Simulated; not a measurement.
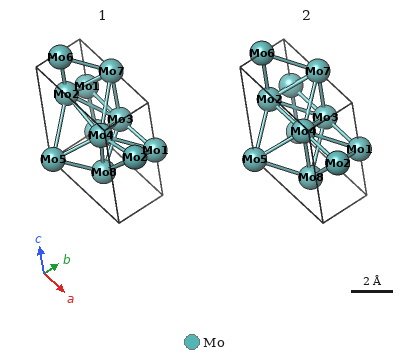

Two geometries of crystalline Mo (set up in P1), drawn at one scale. One is the start of a relaxation, the other its converged end. Style: ball-and-stick. Shown: the cell of the calculation, reduced to other axes, slightly off an axis. Lengths and directions refer to the drawn axes.

The calculation used DFT LDA, scalar-relativistic, plane waves, PAW. Set-up: plane-wave cutoff 420 eV; k-point mesh 8 × 8 × 8; occupations gaussian; smearing width 0.15 eV; no spin polarisation; atoms relaxed in a fixed cell; force threshold 0.01 eV/Å; at most 80 steps.

### Which one is relaxed?

Structure 2 is the relaxed one. Case: all atoms moved at random, sigma 0.15 Å for each component, cell strained at random, sigma 0.03; relaxed back. Mo8 moves most: 0.33 Å along [3 −1 −2]. The cell stays as it was. Near-neighbour distances that change, for instance: Mo2–Mo6 3.293 → 2.778 Å, Mo2–Mo6 (another image) 2.266 → 2.777 Å, Mo4–Mo8 3.220 → 2.778 Å, Mo3–Mo8 3.589 → 3.159 Å. Within 0.06 Å the space group is P1 at the start and C2/m at the end; at a tighter tolerance it can be lower. After 3 accepted moves (4 points after the start) the energy has fallen by 568 meV per atom. The largest force component goes from 7.5 to 0.0044 eV/Å. 1 step only repeated the SCF at the same geometry.

The LDA relaxation behind this (8 atoms in its input) took 3.9 min on 2 threads of Intel Xeon 6975P-C (Granite Rapids), with a peak memory of 1.6 GiB. Launch command: `dft run input.yaml --threads 2 --pin off --max-ram 5120MiB --backend cpu --events-out ev --progress --plain --runs-dir out`. The host was shared, and the program was a development build.
